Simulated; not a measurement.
The coordinates of a crystal:

```
Fe C O
1.0
     4.38455    0.00000    0.00000
    -2.19228    3.79713    0.00000
     0.00000    0.00000   12.69690
Fe C O
6 6 18
Direct
  0.00000 0.00000 0.50000
  0.66667 0.33333 0.33333
  0.66667 0.33333 0.83333
  0.33333 0.66667 0.66667
  0.33333 0.66667 0.16667
  0.00000 0.00000 0.00000
  0.33333 0.66667 0.41667
  0.00000 0.00000 0.25000
  0.00000 0.00000 0.75000
  0.66667 0.33333 0.58333
  0.66667 0.33333 0.08333
  0.33333 0.66667 0.91667
  0.62343 0.66667 0.41667
  0.33333 0.95677 0.41667
  0.04323 0.37657 0.41667
  0.70990 0.00000 0.25000
  0.00000 0.70990 0.25000
  0.29010 0.29010 0.25000
  0.29010 0.00000 0.75000
  0.00000 0.29010 0.75000
  0.70990 0.70990 0.75000
  0.37657 0.33333 0.58333
  0.66667 0.04323 0.58333
  0.95677 0.62343 0.58333
  0.95677 0.33333 0.08333
  0.66667 0.62343 0.08333
  0.37657 0.04323 0.08333
  0.04323 0.66667 0.91667
  0.33333 0.37657 0.91667
  0.62343 0.95677 0.91667
```

### Characterise the structure given above.

Formula: FeCO₃. Space group R-3c (No. 167), lattice rhombohedral (trigonal R). Content of the cell: 6 Fe, 6 C, 18 O (Z = 6). The polyhedra are CO3 triangles and FeO6 octahedra; they share corners. Each Fe atom is coordinated by six O in an octahedral arrangement at 1.89 Å. C is linked to three O in a trigonal planar arrangement at 1.27 Å. About every O there are two Fe and one C in a distorted trigonal planar arrangement (1.89 Å to Fe, 1.27 Å to C). The bonds build a three-dimensional framework.

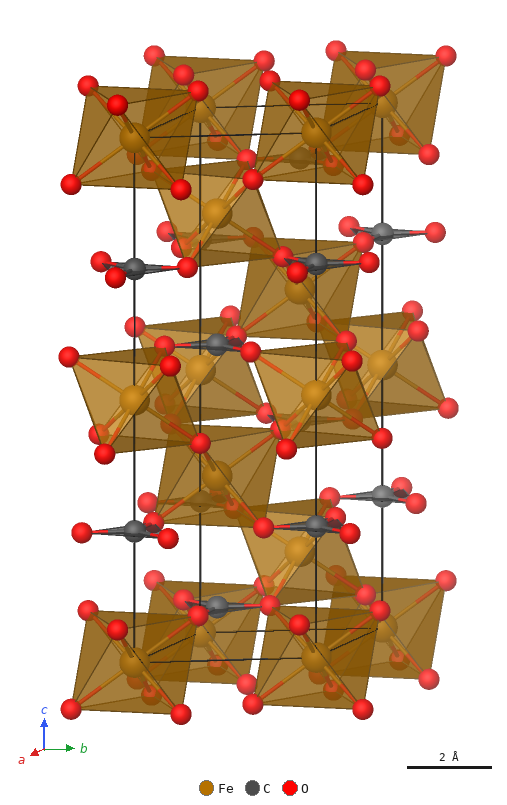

This polyhedral model is shown slightly off an axis. One conventional unit cell is framed, with atoms on its boundary repeated. Some neighbours outside the box are added. Colours: iron orange, carbon dark grey, oxygen red.

Note that this is a structure as deposited in the Crystallography Open Database, scaled to 101.8 % of the listed volume, and that it hasn't been relaxed. The program was used for an electronic-structure calculation on it.

At this level of theory the cell isn't at rest (compressed, at 52 GPa and force components up to 0.7 eV/Å), so its distances can differ from those at equilibrium, the more so the softer the solid.

The run behind this (10 atoms in its input) took 72 s of wall time on one thread (processor not recorded). The program was a development build.
